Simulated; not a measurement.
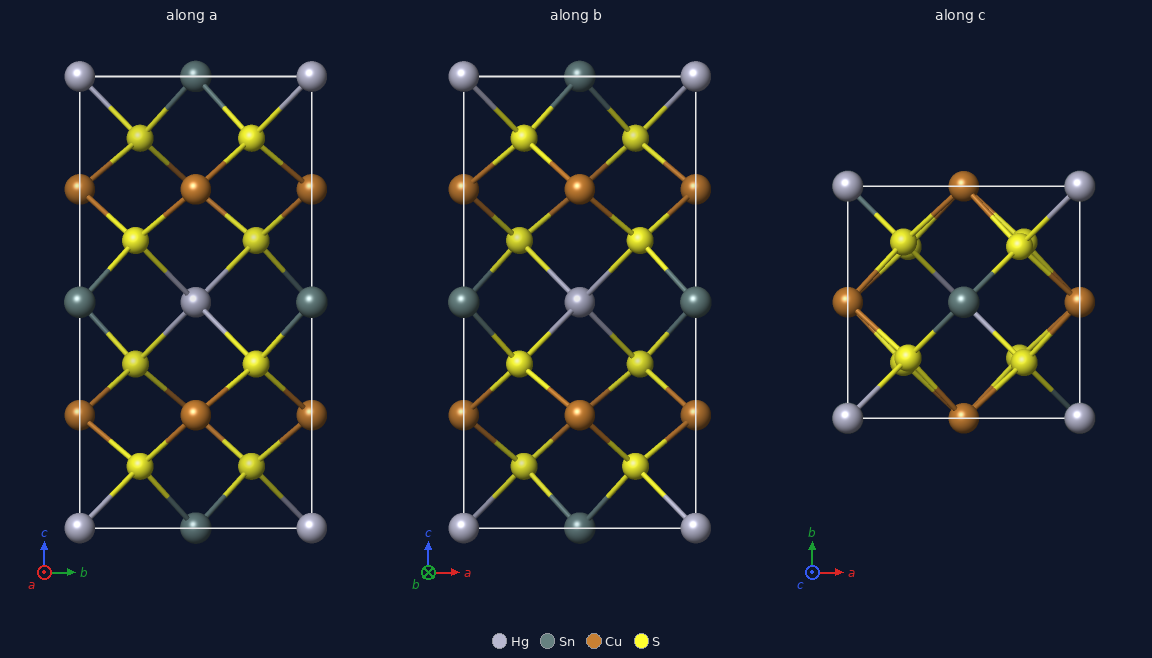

View along the a axis, along the b axis and along the c axis, drawn as a ball-and-stick model. Lines trace the edges of the conventional unit cell.

The cell is given by a = 5.619 Å, b = 5.619 Å, c = 10.936 Å, α = 90.00°, β = 90.00°, γ = 90.00°.

A stick is drawn for Cu–S up to 2.95 Å, Hg–S up to 3.08 Å, S–Sn up to 3.06 Å (cut-off distances).

The composition is Cu2SnHgS4.

**What lattice type does the structure have?**

Body-centred tetragonal.

**What is the Hermann-Mauguin symbol of the space group?**

I-42m (No. 121), with Hg on 2a, Sn on 2b, Cu on 4d and S on 8i.

**Is the bonded network molecular, chain-like, layered or three-dimensional?**

The bonds build a three-dimensional framework.

Where the cell comes from: a structure as deposited in the Crystallography Open Database, scaled to 102.1 % of the listed volume. No relaxation was applied. The program was used for an electronic-structure calculation on it.

The run behind this (8 atoms in its input) needed 3.4 min of wall time on one thread (processor not recorded). The program was a development build.
